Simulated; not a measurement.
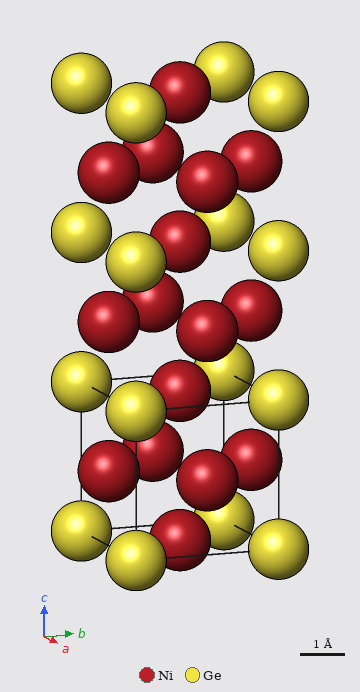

Reference structure: crystalline Ni₃Ge (set up in Pm-3m). Style: spheres-only. Shown: the cell of the calculation, repeated 1 × 1 × 3 with one cell outlined, slightly off an axis.

Theory: DFT r2SCAN, scalar-relativistic, plane waves, PAW. (plane-wave cutoff 500 eV; k-point mesh 14 × 14 × 14; occupations gaussian; smearing width 0.1 eV; no spin polarisation)

Change: Biaxial strain in the a–b plane, −3.0 %, is applied. The c axis and the atoms are relaxed.

Question: Predict the response.

Answer: It costs 21.0 meV per atom. The pressure goes from 0.0 to 7.4 GPa. The principal stresses (compression positive) are 0.0 GPa along c and 11.1 GPa across it. Both are metals. The volume changes by −3.0 %, with a = b 3.533 → 3.427 Å (−3.0 %), c 3.533 → 3.643 Å (+3.1 %). No atom moves by more than 0.005 Å relative to the cell. Near-neighbour distances before and after: Ge–Ni 2.498 → 2.423 to 2.501 Å, Ni–Ni 2.498 → 2.423 to 2.501 Å. The space group (tolerance 0.01 Å) goes from Pm-3m (No. 221) to P4/mmm (No. 123).

The changed structure in the same view:

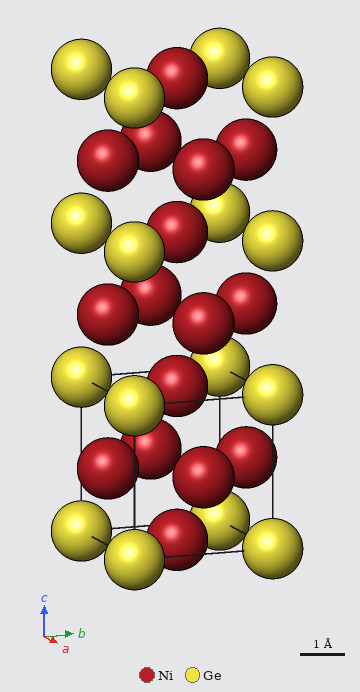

Wall-clock times with 4 atoms in the input, where recorded: r2SCAN single point, 13 s; r2SCAN cell relaxation, 3.7 min. They ran on one thread of Intel Xeon 6975P-C (Granite Rapids). This isn't a like-for-like benchmark. The hosts were shared, so the times are rough. The program was a development build.
